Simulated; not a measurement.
## ZrAs₂: a changed input and its effect

System: ZrAs₂ (12 atoms in the cell).
Method of the first run: DFT, PBE, plane waves, PAW, no spin polarisation.

The structure derives from an entry of the Crystallography Open Database. The geometry comes from this level: r2SCAN. Text and figures count atoms from 1; the logs count them from 0 in places.

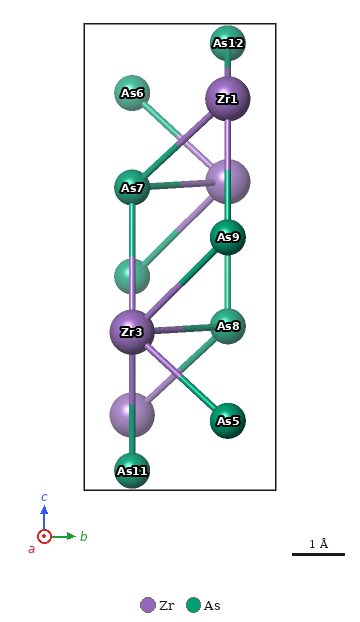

Figure 1. The structure (ball-and-stick view of the cell of the calculation, along the a axis; atoms are numbered from 1 in the order of the input).

**Input file, the first run**
```yaml
crystal:
  lattice:
    - [6.8211394043, 0.0, 0.0]
    - [0.0, 3.722376138, 0.0]
    - [0.0, 0.0, 9.0793709327]
  atoms:
    - { symbol: Zr, position: [0.7748774554, 0.75, 0.8387984434] }
    - { symbol: Zr, position: [0.2251225446, 0.25, 0.1612015566] }
    - { symbol: Zr, position: [0.7251225446, 0.25, 0.3387984434] }
    - { symbol: Zr, position: [0.2748774554, 0.75, 0.6612015566] }
    - { symbol: As, position: [0.9150004535, 0.75, 0.1487322061] }
    - { symbol: As, position: [0.0849995465, 0.25, 0.8512677939] }
    - { symbol: As, position: [0.5849995465, 0.25, 0.6487322061] }
    - { symbol: As, position: [0.4150004535, 0.75, 0.3512677939] }
    - { symbol: As, position: [0.882236282, 0.75, 0.5419998356] }
    - { symbol: As, position: [0.117763718, 0.25, 0.4580001644] }
    - { symbol: As, position: [0.617763718, 0.25, 0.0419998356] }
    - { symbol: As, position: [0.382236282, 0.75, 0.9580001644] }
kpoints:
  mp_grid: { grid: [4, 8, 4] }
  band_path:
    path:
      - [0.0, 0.0, 0.0]
      - [0.5, 0.0, 0.0]
      - [0.5, 0.5, 0.0]
      - [0.0, 0.5, 0.0]
      - [0.0, 0.0, 0.5]
      - [0.5, 0.0, 0.5]
      - [0.5, 0.5, 0.5]
      - [0.0, 0.5, 0.5]
      - [0.35, 0.0, 0.0]
      - [0.0, 0.125, 0.25]
      - [0.5, 0.0, 0.4]
    npoints: 1
hamiltonian:
  xc: pbe
scf:
  occupations: { method: fermi_dirac, width: 0.02 }
  n_extra_bands: 7
output:
  forces: true
  stress: true
  eigenvalues: true
```

Launched with:
```bash
dft run input.yaml --threads 2 --pin off --max-ram 3686MiB --backend cpu --events-out ev --progress --plain --runs-dir out
```

Hardware: 2 threads of Arm Neoverse V1, 24 GiB of memory available, shared host.

**Output, shortened to warnings, some set-up lines, iterations and results (the first run)**
```
Basis set: ecut = 420 eV, 4465 PW (Γ), exchange–correlation on 96×50×128 points (8 copies of the dense FFT grid, shifted against one another)
Symmetry: 8 space group operations
k-points: 45 of 128
Initial density: superposition of atomic densities (neutral atoms: chi_scale 0, normalization atom), corrected by the library's trained network
[...]
SCF iter   1: F=—  HF=-55594.670610 eV  |F-HF|=—  |Δ(HF+E_count)|=         —  Δρ=3.63e-3  dr2=1.76e-2  ethr=1.77e-3  ⟨swp⟩=6.0  Hψ=15299  notcnv=0
SCF iter   2: F=—  HF=-55594.675688 eV  |F-HF|=—  |Δ(HF+E_count)|=   5.08e-3  Δρ=2.18e-3  dr2=6.70e-3  ethr=1.05e-5  ⟨swp⟩=2.0  Hψ=9040  notcnv=0  defer=71
SCF iter   3: F=—  HF=-55594.680137 eV  |F-HF|=—  |Δ(HF+E_count)|=   4.45e-3  Δρ=4.40e-4  dr2=6.48e-4  ethr=3.99e-6  ⟨swp⟩=2.0  Hψ=7864  notcnv=0  defer=71
SCF iter   4: F=—  HF=-55594.679536 eV  |F-HF|=—  |Δ(HF+E_count)|=   6.01e-4  Δρ=2.04e-4  dr2=8.92e-5  ethr=3.85e-7  ⟨swp⟩=2.0  Hψ=7625  notcnv=0  defer=71
SCF iter   5: F=—  HF=-55594.679424 eV  |F-HF|=—  |Δ(HF+E_count)|=   1.12e-4  Δρ=6.20e-5  dr2=9.73e-6  ethr=5.31e-8  ⟨swp⟩=2.0  Hψ=7625  notcnv=0  defer=71
SCF iter   6: F=—  HF=-55594.679410 eV  |F-HF|=—  |Δ(HF+E_count)|=   1.34e-5  Δρ=2.56e-5  dr2=1.64e-6  ethr=5.79e-9  ⟨swp⟩=2.0  Hψ=7624  notcnv=0  defer=71
SCF iter   7: F=—  HF=-55594.679409 eV  |F-HF|=—  |Δ(HF+E_count)|=   9.21e-7  Δρ=6.37e-6  dr2=1.22e-7  ethr=9.75e-10  ⟨swp⟩=2.0  Hψ=7625  notcnv=0  defer=71
SCF iter   8: F=-55594.679409 eV  HF=-55594.679409 eV  |F-HF|=3.29e-8  |Δ(HF+E_count)|=   5.23e-8  Δρ=3.17e-6  dr2=2.25e-8  ethr=5.95e-11  ⟨swp⟩=7.3  Hψ=16158  notcnv=0
SCF 1 converged in 8 iterations: F = -55594.679409 eV  dr2 = 2.25e-8
NSCF: frozen V_eff on 11 k-points
SCF converged after 8 iterations
Free energy (F): -55594.679409 eV
Harris-Foulkes:  -55594.679409 eV  (|F-HF|=3.29e-8)
Internal energy: -55594.676229 eV  (E = F + TS)
E sigma→0 (E₀):  -55594.677819 eV
Entropy (-TS):   -0.003180 eV (-0.265 meV/atom)
Fermi energy:    14.109901 eV
--- Per-component energies (eV) ---
  E_band       = -1840.170045
  E_kinetic    = 2165.714076
  E_local      = -14465.940166  (includes V_loc(G=0)·N_el)
  E_nonlocal   = -5046.272063
  E_hartree    = 7691.234896
  E_xc         = -1289.342702
  E_vxc        = -1410.306393  (∫ρ·V_xc dr)
  E_paw        = -26497.938115  (= ΣΔE_a)
  E_vpaw       = 1534.151252  (= ΣTr[D̂ρ^β])
  E_aug_tail   = 0.000161  (compensation charges beyond the density's cutoff)
  E_ewald      = -18152.132317
  E_smearing   = -0.003180  (= −TS)
  E_closure    = 0.000000  (closes the sum)
  Σ components = -55594.679409   (vs F -55594.679409, Δ=0.00e0)
--- Forces (eV/Å), atoms counted from 1 ---
  atom   1  Zr    -0.03301245    -0.00000000    -0.05468758
  atom   2  Zr     0.03301245    -0.00000000     0.05468758
  atom   3  Zr     0.03301245    -0.00000000    -0.05468758
  atom   4  Zr    -0.03301245    -0.00000000     0.05468758
  atom   5  As     0.04113940    -0.00000000    -0.03928187
  atom   6  As    -0.04113940    -0.00000000     0.03928187
  atom   7  As    -0.04113940    -0.00000000    -0.03928187
  atom   8  As     0.04113940    -0.00000000     0.03928187
  atom   9  As    -0.14316096     0.00000000     0.10804645
  atom  10  As     0.14316096    -0.00000000    -0.10804645
  atom  11  As     0.14316096    -0.00000000     0.10804645
  atom  12  As    -0.14316096     0.00000000    -0.10804645
  max |Σ_I F_I| component: 2.78e-17 eV/Å
--- Stress (GPa, compression-positive) ---
        1.055212       0.000000       0.000000
        0.000000       0.685804       0.000000
        0.000000       0.000000       1.071280
  P = ⅓ Tr σ = 0.9374 GPa (9.374 kbar)
```

The input of the second run differs as follows (lines with − go, lines with + come):
```diff
-  mp_grid: { grid: [4, 8, 4] }
+  mp_grid: { grid: [2, 4, 2] }
+basis:
+  ecutwfc: 260
```

How does the second run compare with the first run?

The free energy of the second run is 347.2 meV per atom higher, the joint effect of these numerical settings, which can't be told apart here. The pressure goes from 0.94 to 1.63 GPa. The largest force goes from 0.179 to 0.251 eV/Å. The number of SCF iterations is the same. The irreducible k-points go from 45 to 12. The plane waves at Γ go from 4465 to 2175. On the same kind of shared host the second run took about 0.17 times as long.

**Output, shortened to warnings, some set-up lines, iterations and results (the second run)**
```
Warning: basis.ecutwfc = 260 eV is below the records' recommended 420 eV, and the density's cutoff is lower with it unless basis.ecutrho_ratio is high enough to keep the records' density cutoff: compare with a run at a higher cutoff
Basis set: ecut = 260 eV, 2175 PW (Γ), exchange–correlation on 72×40×96 points (8 copies of the dense FFT grid, shifted against one another)
Symmetry: 8 space group operations
k-points: 12 of 16
Initial density: superposition of atomic densities (neutral atoms: chi_scale 0, normalization atom), corrected by the library's trained network
[...]
SCF iter   1: F=—  HF=-55590.794411 eV  |F-HF|=—  |Δ(HF+E_count)|=         —  Δρ=5.74e-3  dr2=3.10e-2  ethr=1.77e-3  ⟨swp⟩=5.6  Hψ=4211  notcnv=0
SCF iter   2: F=—  HF=-55590.523898 eV  |F-HF|=—  |Δ(HF+E_count)|=   2.71e-1  Δρ=4.26e-3  dr2=4.14e-2  ethr=1.85e-5  ⟨swp⟩=2.0  Hψ=2366  notcnv=0  defer=22
SCF iter   3: F=—  HF=-55590.514418 eV  |F-HF|=—  |Δ(HF+E_count)|=   9.48e-3  Δρ=2.09e-3  dr2=5.74e-3  ethr=1.85e-5  ⟨swp⟩=3.0  Hψ=2139  notcnv=0  defer=22
SCF iter   4: F=—  HF=-55590.513163 eV  |F-HF|=—  |Δ(HF+E_count)|=   1.26e-3  Δρ=7.92e-4  dr2=1.03e-3  ethr=3.41e-6  ⟨swp⟩=2.1  Hψ=1382  notcnv=0  defer=22
SCF iter   5: F=—  HF=-55590.512804 eV  |F-HF|=—  |Δ(HF+E_count)|=   3.58e-4  Δρ=9.08e-5  dr2=1.92e-5  ethr=6.15e-7  ⟨swp⟩=2.0  Hψ=1312  notcnv=0  defer=22
SCF iter   6: F=—  HF=-55590.512925 eV  |F-HF|=—  |Δ(HF+E_count)|=   1.21e-4  Δρ=2.66e-5  dr2=1.87e-6  ethr=1.14e-8  ⟨swp⟩=2.0  Hψ=2036  notcnv=0  defer=22
SCF iter   7: F=—  HF=-55590.512923 eV  |F-HF|=—  |Δ(HF+E_count)|=   1.39e-6  Δρ=8.03e-6  dr2=1.73e-7  ethr=1.12e-9  ⟨swp⟩=2.0  Hψ=2032  notcnv=0  defer=22
SCF iter   8: F=-55590.512923 eV  HF=-55590.512923 eV  |F-HF|=8.66e-10  |Δ(HF+E_count)|=   3.95e-8  Δρ=1.65e-6  dr2=6.60e-9  ethr=5.95e-11  ⟨swp⟩=6.1  Hψ=3558  notcnv=0
SCF 1 converged in 8 iterations: F = -55590.512923 eV  dr2 = 6.60e-9
NSCF: frozen V_eff on 11 k-points
SCF converged after 8 iterations
Free energy (F): -55590.512923 eV
Harris-Foulkes:  -55590.512923 eV  (|F-HF|=8.66e-10)
Internal energy: -55590.504062 eV  (E = F + TS)
E sigma→0 (E₀):  -55590.508493 eV
Entropy (-TS):   -0.008861 eV (-0.738 meV/atom)
Fermi energy:    14.108800 eV
--- Per-component energies (eV) ---
  E_band       = -1896.022252
  E_kinetic    = 2164.091545
  E_local      = -14479.200993  (includes V_loc(G=0)·N_el)
  E_nonlocal   = -4981.876359
  E_hartree    = 7706.878409
  E_xc         = -1288.739900
  E_vxc        = -1409.421441  (∫ρ·V_xc dr)
  E_paw        = -26559.524299  (= ΣΔE_a)
  E_vpaw       = 1396.625152  (= ΣTr[D̂ρ^β])
  E_aug_tail   = -0.000148  (compensation charges beyond the density's cutoff)
  E_ewald      = -18152.132317
  E_smearing   = -0.008861  (= −TS)
  E_closure    = 0.000000  (closes the sum)
  Σ components = -55590.512923   (vs F -55590.512923, Δ=0.00e0)
--- Forces (eV/Å), atoms counted from 1 ---
  atom   1  Zr     0.10590273     0.00000000    -0.22775578
  atom   2  Zr    -0.10590273     0.00000000     0.22775578
  atom   3  Zr    -0.10590273     0.00000000    -0.22775578
  atom   4  Zr     0.10590273     0.00000000     0.22775578
  atom   5  As     0.11710915    -0.00000000     0.00686649
  atom   6  As    -0.11710915     0.00000000    -0.00686649
  atom   7  As    -0.11710915    -0.00000000     0.00686649
  atom   8  As     0.11710915     0.00000000    -0.00686649
  atom   9  As    -0.03072497     0.00000000     0.23211342
  atom  10  As     0.03072497    -0.00000000    -0.23211342
  atom  11  As     0.03072497    -0.00000000     0.23211342
  atom  12  As    -0.03072497     0.00000000    -0.23211342
  max |Σ_I F_I| component: 5.55e-17 eV/Å
--- Stress (GPa, compression-positive) ---
        2.065600       0.000000       0.000000
        0.000000       1.077349       0.000000
        0.000000       0.000000       1.742394
  P = ⅓ Tr σ = 1.6284 GPa (16.284 kbar)
```

**The two runs side by side**

```csv
quantity,the first run,the second run
outcome,converged,converged
free energy per atom (eV),−4632.8900,−4632.5427
"energy per atom, smearing taken to zero (eV)",−4632.8898,−4632.5424
gap on the mesh (eV),0.00,0.00
pressure (GPa),0.94,1.63
largest force (eV/Å),0.179,0.251
SCF iterations,8,8
irreducible k-points,45,12
plane waves at Γ,4465,2175
wall time (shared host),41 s,7.2 s
```

For the second run: Warnings: the cutoff is below the recommended one.
